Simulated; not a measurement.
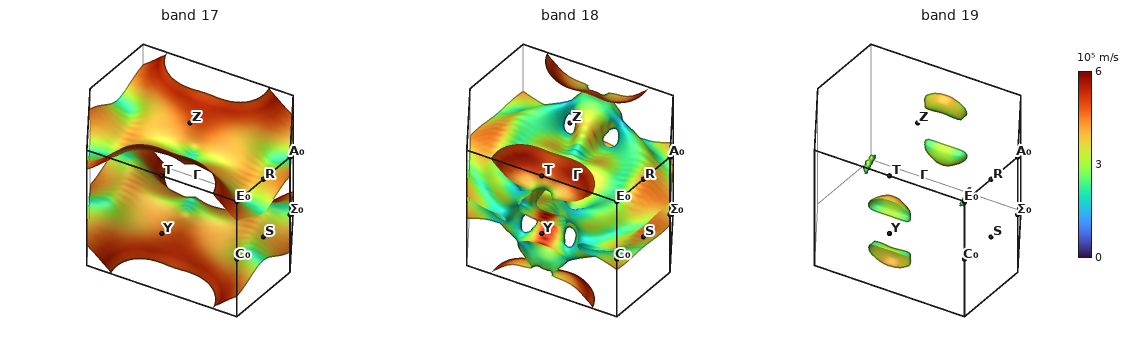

Fermi surface of CrB (space group Cmcm, No. 63), coloured by the Fermi speed.

The calculation used DFT PBE, scalar-relativistic, plane waves, PAW; levels and slopes on a dense k mesh at the converged density. Started with collinear moments, which vanished: the result is non-magnetic and both spins have the same bands. k mesh for the levels: 20×20×18. Cell and positions as given, without relaxation (residual pressure −7 GPa).

Q: How fast are the electrons on each sheet?

A: Band 17: 2.4 to 5.3 × 10⁵ m/s over most of the sheet, 4.0 × 10⁵ m/s on average over states. Band 18: 1.8 to 5.3 × 10⁵ m/s over most of the sheet, 2.9 × 10⁵ m/s on average over states. Band 19: 2.3 to 4.0 × 10⁵ m/s over most of the sheet, 3.0 × 10⁵ m/s on average over states.

Q: Which of these bands adds most to the density of states at the Fermi level?

A: Band 18, with 1.9 of 2.9 states/eV per cell.

The mesh is coarse (steps of 0.12 Å⁻¹).

The run behind this (4 atoms in its input) took 2.5 min (wall time) on one thread of Arm Neoverse V1, with a peak memory of 0.95 GiB. The host was shared, so the time is rough. The program was a development build.
